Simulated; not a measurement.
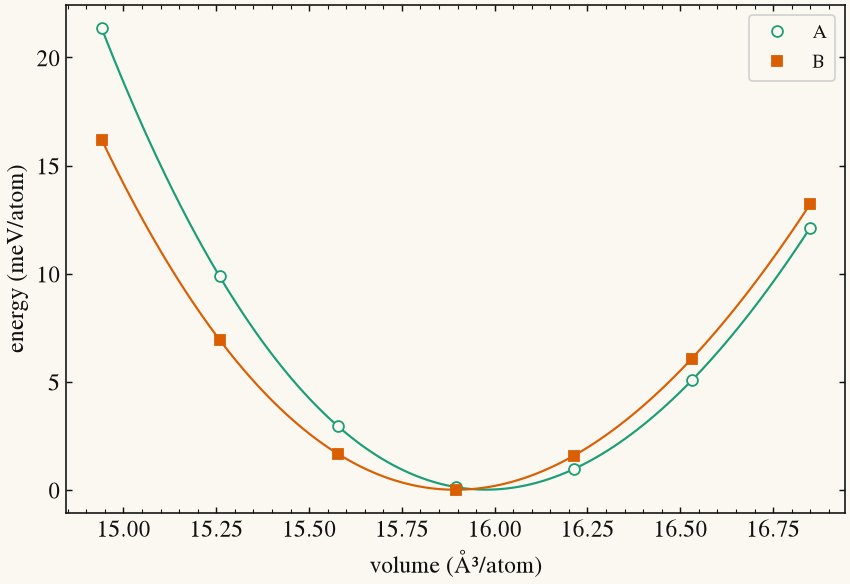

The figure compares two calculations of the energy against volume, each curve from its own zero. The first is for Al, space group P6_3/mmc (No. 194).

The cell holds 4 atoms.

How it was computed, with an electronic-structure code: plane-wave DFT, no spin polarisation; energies at scaled volumes of the given cell, shape and fractions fixed, counted from the fit's minimum, third-order Birch-Murnaghan fit. Level: LDA.

- k mesh: 11×11×3
- occupations: Fermi–Dirac
- smearing width: 0.05 eV
- potentials: built-in PAW
- wave cutoff: 420 eV
- density cutoff: 1680 eV

In the second, the level changes from LDA to r2SCAN. The second calculation uses wave cutoff 500.0 eV.

Question: Which of A and B is the second calculation, and what did the change do?

Answer: A. The equilibrium volume rises from 15.89 to 15.98 Å³/atom (+0.6 %) and the bulk modulus rises from 81.6 to 89.9 GPa (+10 %).

For both, limits of the calculation: the atomic fractions, and in a volume scan the shape, are frozen while scaling, which makes layered, chain and framework solids too stiff.

V0 and the bulk modulus come from third-order Birch–Murnaghan fits.

Wall-clock times with 4 atoms in the input: LDA single point (7 runs), 1.2 to 2.1 s each; r2SCAN single point (7 runs), 3.3 to 4.5 s each; LDA equation of state, 11 s; r2SCAN equation of state, 26 s. They ran on 2 threads of Arm Neoverse V1. The times give a sense of scale, and aren't a controlled comparison. The hosts were shared, and the program was a development build.
